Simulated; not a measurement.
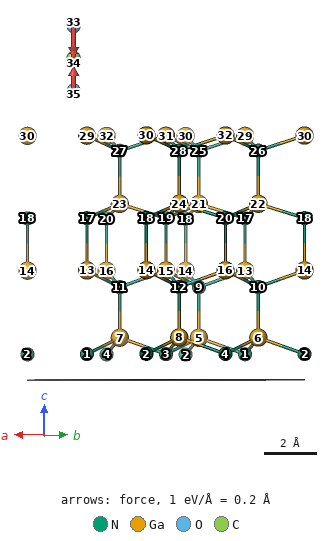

Starting geometry of a slab of composition Ga$_{16}$CN$_{16}$O$_{2}$ (cut from the P6_3mc phase) with the computed forces as red arrows. The picture is a ball-and-stick view of the cell of the calculation, outlined in the plane, without the vacuum (origin shifted), seen from a free direction.

Case: 1 CO2 a cell, donor, over a hollow N-Ga site. The slab is the (0 0 1) face of GaN with CO2 on it. 16 atoms are held fixed.

Level of theory: DFT PBE+D3(BJ), scalar-relativistic, plane waves, PAW. Set-up: plane-wave cutoff 420 eV; k-point mesh 3 × 3 × 1; occupations gaussian; smearing width 0.05 eV; no spin polarisation; dipole correction; atoms relaxed in a fixed cell; force threshold 0.04 eV/Å; at most 100 steps.

What follows when this structure is relaxed?

It isn't relaxed: the largest force vector, on O33, is 5.89 eV/Å. The final displacements have little in common with the starting forces (cosine between the two patterns 0.19). The energy falls by 1.468 eV per cell of the calculation in 9 accepted moves (10 points after the start). Largest force component left free by the constraints: 5.9 eV/Å at the start, 0.0063 eV/Å at the end. The line search rejected the trial step at point 7 of the run, counted from 0. Ga31 moves most: 0.65 Å along the normal (+c). By element the largest moves are Ga 0.65 Å, O 0.54 Å, C 0.48 Å, N 0.11 Å. The lattice vectors keep their values. Some distances before and after: N25–Ga31 1.935 → 2.158 Å, Ga22–N26 2.063 → 2.257 Å, C34–O35 1.237 → 1.174 Å, N25–Ga29 1.935 → 1.874 Å. Bond angles that change, for instance: N25–Ga31–N27 111.4° → 91.8°, Ga23–N27–Ga31 107.5° → 124.4°, Ga22–N26–Ga29 107.5° → 95.3°. Cost: 5.8 min on 4 threads of Arm Neoverse V2, with other jobs on the host, peak memory 2.6 GiB.

Limits of the set-up: the periodic images lie only 6.4 Å apart, so the values are limited by the cell's size.
